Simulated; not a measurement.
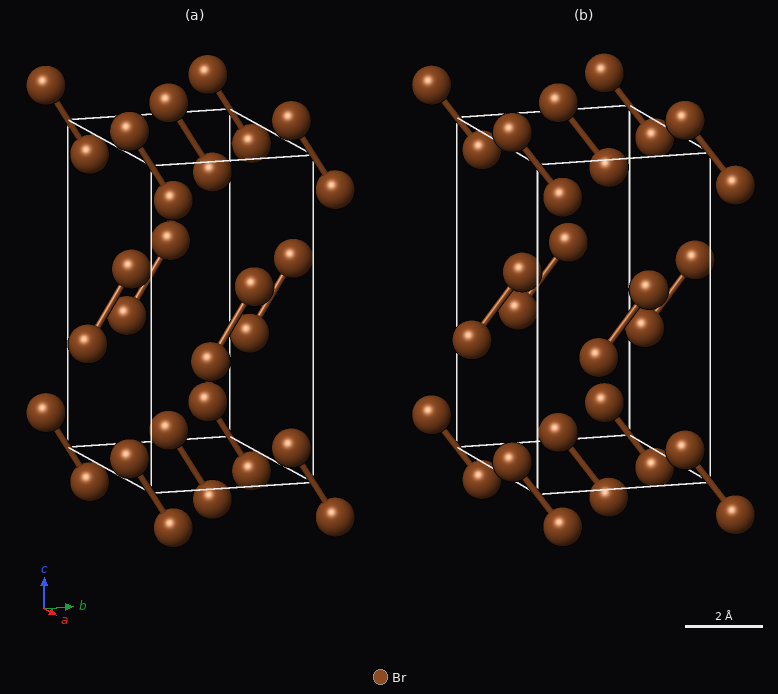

Left: a symmetric starting cell of Br. Right: the same structure after one change, at the same scale. The picture is a ball-and-stick view of the conventional cell (2 times the calculation's cell), seen slightly off an axis. Lengths and directions refer to the drawn axes.

Theory: DFT PBE, scalar-relativistic, plane waves, PAW. Settings: plane-wave cutoff 420 eV; k-point mesh 8 × 8 × 4; occupations gaussian; smearing width 0.02 eV; no spin polarisation.

Question: What was changed?

Answer: The cell is strained by +8.0 % roughly along [−1 3 0], +1.4 % along [2 1 0], +0.7 % along c (volume +10.3 %) and atoms are displaced by 0.15 Å relative to the cell. No relaxation follows. The starting cell wasn't computed here and needn't be at equilibrium, so the pressure needn't be due to the change alone.

Question: And its effect?

Answer: The pressure is 3.5 GPa (not all of it need come from the change, since the unchanged cell can be under pressure at this level too). The principal stresses (compression positive) are 6.1 GPa along c, 3.6 GPa roughly along [1 3 0], 0.9 GPa along [3 −1 0]. The largest forces, 2 eV/Å, act on 4 Br atoms of the calculation's cell. The forces point partly back along the displacements (cosine −0.39). Among the bonded contacts that change: Br–Br 2.268 → 2.213 Å. The space group (tolerance 0.01 Å) goes from Cmce (No. 64) to P2_1/c (No. 14).

The PBE single point behind this (4 atoms in its input) took 25 s on one thread (processor not recorded). Command: `dft run input.yaml --threads 1 --pin off --max-ram 1331MiB --backend cpu --events-out ev --progress --plain --runs-dir out`. The program was a development build.
